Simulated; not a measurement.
# Run report: BN, geometry relaxation (part 3 of 3)

The same run, continued: BN (slab, 12 atoms in the cell); DFT PBEsol, scalar-relativistic, plane waves, PAW, no spin polarisation; cutoff 420 eV, 8×7×1 k-mesh, Gaussian smearing of 0.05 eV. The structure derives from a Materials Project entry. The input holds or restrains some coordinates. It belongs to a series of runs on one base structure; here: clean slab, lower half held.

## Output, continued
```
  k-point 2: bands = ["-20.5981", "-19.6953", "-18.7305", "-18.4747", "-17.7075", "-16.8438", "-11.6238", "-11.4002", "-10.7129", "-9.9889", "-8.7837", "-8.6653", "-7.9495", "-7.3989", "-7.2395", "-6.6831", "-6.4850", "-6.1819", "-5.3813", "-4.7904", "-4.3588", "-4.0662", "-3.8172", "-3.4125", "-1.5322", "1.0244", "1.6529", "2.3232", "2.5987", "2.9099", "3.1455", "3.6852", "3.9793", "4.5973", "4.8542", "5.6423"]
  k-point 28: bands = ["-20.0424", "-19.5430", "-19.0407", "-18.7354", "-17.6649", "-16.9153", "-11.7187", "-11.2864", "-10.1725", "-9.5440", "-8.7084", "-8.0409", "-7.9152", "-7.7498", "-7.6523", "-7.1485", "-6.8498", "-6.7521", "-6.4191", "-5.6828", "-4.7990", "-4.3548", "-4.2552", "-3.6314", "-1.5289", "0.9046", "1.1605", "1.8948", "2.6821", "3.7917", "4.0827", "4.8596", "5.8265", "6.2733", "6.4960", "6.7756"]
--- Relaxed structure (7 steps of the walk, 7 accepted, 0 SCFs on fresh bases) ---
  F+E_penalty+E_count = -3194.36540441 eV   max|allowed force component| = 1.497e-2 eV/Å
  atoms:
    - { symbol: B, position: [0.0011289152999999774, 0.5003763051, 0.36542657589999994] }
    - { symbol: N, position: [0.00157208469999999, 0.1671906949, 0.36542657589999994] }
    - { symbol: B, position: [0.0011289153000000002, 0.0003763051, 0.41925594549999995] }
    - { symbol: N, position: [0.001572084699999865, 0.6671906948999999, 0.41925594549999995] }
    - { symbol: B, position: [0.0011289152999999774, 0.5003763051, 0.47308531519999997] }
    - { symbol: N, position: [0.00157208469999999, 0.1671906949, 0.47308531519999997] }
    - { symbol: B, position: [0.00037744374109609496, -0.001219145001395102, 0.5260810605583497] }
    - { symbol: N, position: [0.002262402789422191, 0.6668165445955543, 0.5271823645521132] }
    - { symbol: B, position: [0.0034928401957776967, 0.5052138159069514, 0.5834839145970354] }
    - { symbol: N, position: [-0.0005924920872505679, 0.16922815878510833, 0.5803826789030335] }
    - { symbol: B, position: [0.0008127529585015801, -0.05460462682091888, 0.6224266050003436] }
    - { symbol: N, position: [0.007981400471019084, 0.6595830553262112, 0.6378175750509536] }
```

## Trajectory as extended XYZ (Å, eV, eV/Å), 7 frames, from step=1 to step=7
```
12
Lattice="3.7698 0.0000 0.0000 -1.6635 4.0057 0.0000 0.0000 0.0000 23.2605" Properties=species:S:1:pos:R:3:forces:R:3 step=1 energy=-3193.08271
B    -0.8281    2.0044    8.5000    2.3484  -5.8959   3.6656
N    -0.2722    0.6697    8.5000   -1.7727   4.3447  -1.1205
B     0.0036    0.0015    9.7521   -0.2530   0.8135  -1.1445
N    -1.1039    2.6726    9.7521   -0.4318   1.0436  -1.6641
B    -0.8281    2.0044   11.0042    0.2542  -0.6407   0.0973
N    -0.2722    0.6697   11.0042   -0.1451   0.3349   0.4058
B     0.0036    0.0015   12.2563    0.2542  -0.6407  -0.0973
N    -1.1039    2.6726   12.2563   -0.1451   0.3349  -0.4058
B    -0.8281    2.0044   13.5084   -0.2530   0.8135   1.1445
N    -0.2722    0.6697   13.5084   -0.4318   1.0436   1.6641
B     0.0036    0.0015   14.7605    2.3484  -5.8959  -3.6656
N    -1.1039    2.6726   14.7605   -1.7727   4.3446   1.1205
12
Lattice="3.7698 0.0000 0.0000 -1.6635 4.0057 0.0000 0.0000 0.0000 23.2605" Properties=species:S:1:pos:R:3:forces:R:3 step=2 energy=-3193.96036
B    -0.8281    2.0044    8.5000    2.3496  -5.9025   3.6543
N    -0.2722    0.6697    8.5000   -1.7765   4.3519  -1.1219
B     0.0036    0.0015    9.7521   -0.2520   0.8294  -1.1689
N    -1.1039    2.6726    9.7521   -0.4332   1.0400  -1.6483
B    -0.8281    2.0044   11.0042    0.2573  -0.6326   0.2216
N    -0.2722    0.6697   11.0042   -0.1348   0.3209   0.1575
B     0.0022   -0.0042   12.2459    0.1733  -0.4204  -0.1521
N    -1.1041    2.6720   12.2596    0.0199   0.0736  -0.3291
B    -0.8257    2.0078   13.5287   -0.3215   0.4118   0.6016
N    -0.2828    0.6651   13.4929   -0.3284   0.6067   1.6358
B     0.0025   -0.1246   14.6468    1.4903  -3.0181  -2.4111
N    -1.1139    2.6505   14.7795   -1.0441   2.3422   0.5607
12
Lattice="3.7698 0.0000 0.0000 -1.6635 4.0057 0.0000 0.0000 0.0000 23.2605" Properties=species:S:1:pos:R:3:forces:R:3 step=3 energy=-3194.27042
B    -0.8281    2.0044    8.5000    2.3592  -5.9113   3.6506
N    -0.2722    0.6697    8.5000   -1.7741   4.3531  -1.1208
B     0.0036    0.0015    9.7521   -0.2635   0.8320  -1.1931
N    -1.1039    2.6726    9.7521   -0.4223   1.0507  -1.6431
B    -0.8281    2.0044   11.0042    0.2423  -0.6529   0.2642
N    -0.2722    0.6697   11.0042   -0.1495   0.2816   0.0648
B    -0.0013   -0.0070   12.2407   -0.1037   0.1723   0.1410
N    -1.1061    2.6696   12.2589   -0.2490   0.0690  -0.1006
B    -0.8775    2.0118   13.5579    0.5924   0.1031   0.0240
N    -0.2975    0.6851   13.5102    0.0153   0.0877  -0.3030
B     0.1299   -0.1731   14.5052   -1.1288   1.8444  -0.8344
N    -1.0881    2.6889   14.7859    0.8818  -2.2318   1.0522
12
Lattice="3.7698 0.0000 0.0000 -1.6635 4.0057 0.0000 0.0000 0.0000 23.2605" Properties=species:S:1:pos:R:3:forces:R:3 step=4 energy=-3194.35801
B    -0.8281    2.0044    8.5000    2.3532  -5.9089   3.6461
N    -0.2722    0.6697    8.5000   -1.7769   4.3545  -1.1211
B     0.0036    0.0015    9.7521   -0.2564   0.8315  -1.1901
N    -1.1039    2.6726    9.7521   -0.4349   1.0472  -1.6343
B    -0.8281    2.0044   11.0042    0.2528  -0.6309   0.3272
N    -0.2722    0.6697   11.0042   -0.1292   0.2861   0.0182
B     0.0031   -0.0045   12.2399   -0.0272   0.0081  -0.0936
N    -1.1028    2.6703   12.2612   -0.0215   0.0831   0.0289
B    -0.8312    2.0214   13.5680   -0.1399   0.3439   0.0472
N    -0.2900    0.6841   13.5002    0.0241  -0.0022  -0.0443
B     0.0825   -0.1965   14.4902   -0.0083  -0.0731  -0.1137
N    -1.0851    2.6599   14.8215    0.1634  -0.3369   0.1290
12
Lattice="3.7698 0.0000 0.0000 -1.6635 4.0057 0.0000 0.0000 0.0000 23.2605" Properties=species:S:1:pos:R:3:forces:R:3 step=5 energy=-3194.36447
B    -0.8281    2.0044    8.5000    2.3536  -5.9104   3.6446
N    -0.2722    0.6697    8.5000   -1.7760   4.3527  -1.1211
B     0.0036    0.0015    9.7521   -0.2590   0.8362  -1.2010
N    -1.1039    2.6726    9.7521   -0.4373   1.0488  -1.6201
B    -0.8281    2.0044   11.0042    0.2584  -0.6331   0.4216
N    -0.2722    0.6697   11.0042   -0.1442   0.3027  -0.1129
B     0.0033   -0.0055   12.2343    0.0246  -0.0549   0.1393
N    -1.1007    2.6694   12.2648    0.0066  -0.0084  -0.0828
B    -0.8256    2.0212   13.5753    0.0310  -0.0780  -0.0514
N    -0.2809    0.6727   13.5013   -0.0245   0.0744  -0.0362
B     0.1003   -0.2264   14.4751   -0.0542   0.1012   0.0172
N    -1.0632    2.6363   14.8404    0.0185  -0.0291   0.0060
12
Lattice="3.7698 0.0000 0.0000 -1.6635 4.0057 0.0000 0.0000 0.0000 23.2605" Properties=species:S:1:pos:R:3:forces:R:3 step=6 energy=-3194.36540
B    -0.8281    2.0044    8.5000    2.3532  -5.9101   3.6453
N    -0.2722    0.6697    8.5000   -1.7764   4.3535  -1.1216
B     0.0036    0.0015    9.7521   -0.2587   0.8364  -1.1942
N    -1.1039    2.6726    9.7521   -0.4371   1.0468  -1.6279
B    -0.8281    2.0044   11.0042    0.2618  -0.6342   0.3692
N    -0.2722    0.6697   11.0042   -0.1417   0.3007  -0.0597
B     0.0035   -0.0049   12.2369   -0.0009   0.0006  -0.0005
N    -1.1007    2.6711   12.2625   -0.0007   0.0029  -0.0063
B    -0.8272    2.0237   13.5721   -0.0003   0.0014  -0.0146
N    -0.2837    0.6779   13.5000    0.0035  -0.0040   0.0133
B     0.0939   -0.2187   14.4779   -0.0070   0.0147  -0.0093
N    -1.0671    2.6421   14.8359    0.0045  -0.0088   0.0056
12
Lattice="3.7698 0.0000 0.0000 -1.6635 4.0057 0.0000 0.0000 0.0000 23.2605" Properties=species:S:1:pos:R:3:forces:R:3 step=7 energy=-3194.36540
B    -0.8281    2.0044    8.5000    2.3534  -5.9104   3.6457
N    -0.2722    0.6697    8.5000   -1.7762   4.3530  -1.1214
B     0.0036    0.0015    9.7521   -0.2589   0.8367  -1.1948
N    -1.1039    2.6726    9.7521   -0.4371   1.0469  -1.6277
B    -0.8281    2.0044   11.0042    0.2617  -0.6339   0.3692
N    -0.2722    0.6697   11.0042   -0.1416   0.3006  -0.0595
B     0.0035   -0.0049   12.2369   -0.0008   0.0003  -0.0005
N    -1.1007    2.6711   12.2625   -0.0007   0.0029  -0.0061
B    -0.8272    2.0237   13.5721   -0.0003   0.0014  -0.0150
N    -0.2837    0.6779   13.5000    0.0034  -0.0039   0.0136
B     0.0939   -0.2187   14.4779   -0.0070   0.0147  -0.0091
N    -1.0671    2.6421   14.8359    0.0043  -0.0084   0.0056
```

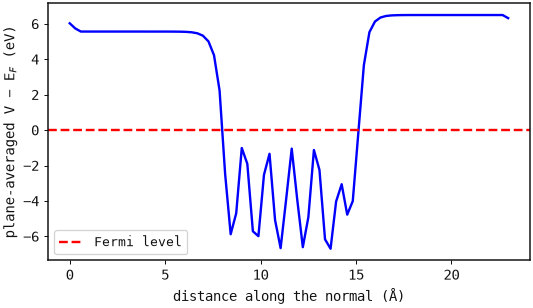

Plane average of the electrostatic potential energy of an electron across the cell, from the Fermi level. The vacuum level lies 6.50 eV above the Fermi level on the upper side and 5.56 eV on the lower.

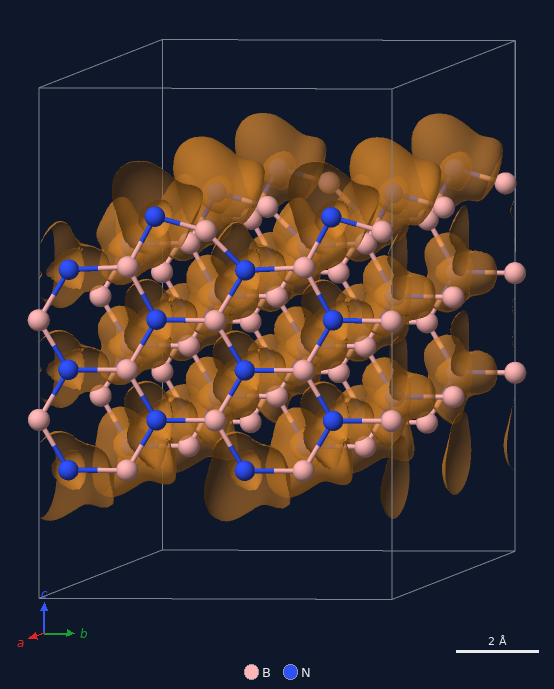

Isosurface of the ELF at 0.7 (orange), seen slightly off an axis. Only the valence region is drawn (cores and ρ < 0.01 e/Å³ removed). Sticks mark near contacts. Along the contacts the grid gives the following. B–N (1.30 Å): the ELF peaks at about 0.85 between the atoms (inside overlapping PAW spheres, so only a guide), which marks a polar covalent bond. In a PAW calculation such maps are meaningful between the atoms, not at the nuclei.

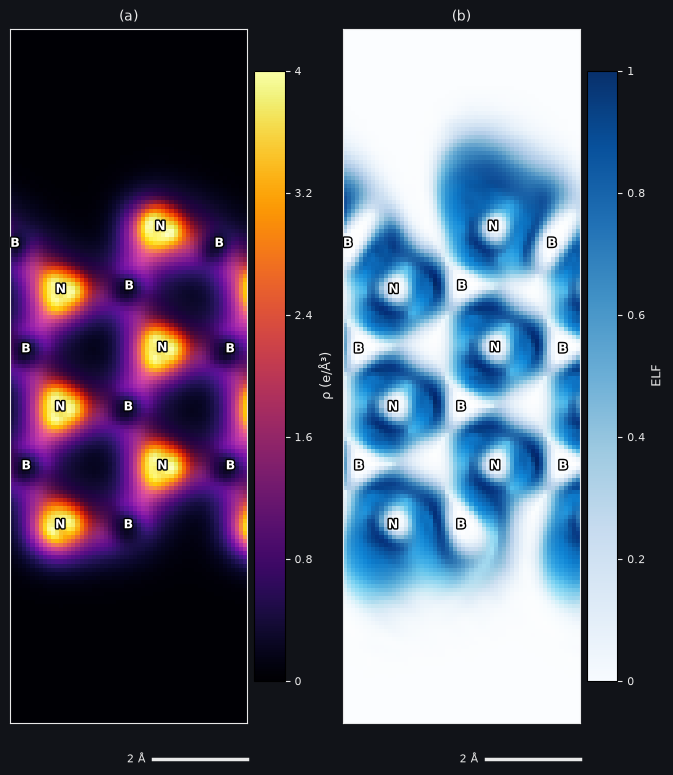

(a) valence charge density (pseudo); (b) ELF on the (100) plane of the calculation cell, a cut from vacuum to vacuum. The section cuts through B and N sites. B–N (1.38 Å): ρ at the midpoint is about 2 e/Å³; the ELF peaks at about 0.90 between the atoms, which marks a polar covalent bond. B–N (1.43 Å): ρ is about 1.8 e/Å³ halfway; the ELF peaks at about 0.90 between the atoms (a shared but strongly polarised pair). The density dies away to nearly zero in the vacuum.

The run was set up as follows.

## Input file
```yaml
crystal:
  lattice:
    - [3.7697979072, 0.0, 0.0]
    - [-1.6634819977, 4.0057209719, 0.0]
    - [0.0, 0.0, 23.2604866792]
  atoms:
    - { symbol: B, position: [0.0011289153, 0.5003763051, 0.3654265759] }
    - { symbol: "N", position: [0.0015720847, 0.1671906949, 0.3654265759] }
    - { symbol: B, position: [0.0011289153, 0.0003763051, 0.4192559455] }
    - { symbol: "N", position: [0.0015720847, 0.6671906949, 0.4192559455] }
    - { symbol: B, position: [0.0011289153, 0.5003763051, 0.4730853152] }
    - { symbol: "N", position: [0.0015720847, 0.1671906949, 0.4730853152] }
    - { symbol: B, position: [0.0011289153, 0.0003763051, 0.5269146848] }
    - { symbol: "N", position: [0.0015720847, 0.6671906949, 0.5269146848] }
    - { symbol: B, position: [0.0011289153, 0.5003763051, 0.5807440545] }
    - { symbol: "N", position: [0.0015720847, 0.1671906949, 0.5807440545] }
    - { symbol: B, position: [0.0011289153, 0.0003763051, 0.6345734241] }
    - { symbol: "N", position: [0.0015720847, 0.6671906949, 0.6345734241] }
basis:
  ecutwfc: 420
kpoints:
  mp_grid: { grid: [8, 7, 1] }
hamiltonian:
  xc: pbesol
scf:
  occupations: { method: gaussian, width: 0.05 }
output:
  forces: true
  eigenvalues: true
  write_density: true
  write_potential: true
  elf: true
  volumetric_format: npy
relax:
  adjacent_minimum: "off"
  f_tol: 0.03
  max_steps: 70
  constraints: [{ sites: [0, 1, 2, 3, 4, 5] }]
efield:
  axis: 3
  dipole_correction: true
  ramp_width: 0.04
```

Launch command:
```bash
dft run input.yaml --threads 1 --pin off --max-ram 2560MiB --backend cpu --events-out ev --progress --plain --runs-dir out
```

## Key numbers

| quantity | value |
| --- | --- |
| outcome | converged under the restraints of the input |
| electrons treated | 48 |
| free energy | −3194.3654 eV |
| vacuum level above the Fermi level, top face | 6.50 eV |
| vacuum level above the Fermi level, bottom face | 5.56 eV |
| Fermi energy | −2.397 eV |
| gap on the k-point mesh | 1.18 eV |
| final volume | 351.25 Å³ |
| vacuum level above the Fermi level (upper face) | 6.50 eV |
| largest force (length of the vector) at the end, held atoms and coordinates included | 7.332 eV/Å |
| hardware | 1 thread of Intel Xeon (Granite Rapids), 32 GiB of memory available, shared host |
| wall time | 2 min |
| peak memory | 0.68 GiB |

Warnings of the run: the exchange-correlation potential is rough where the density is thin.
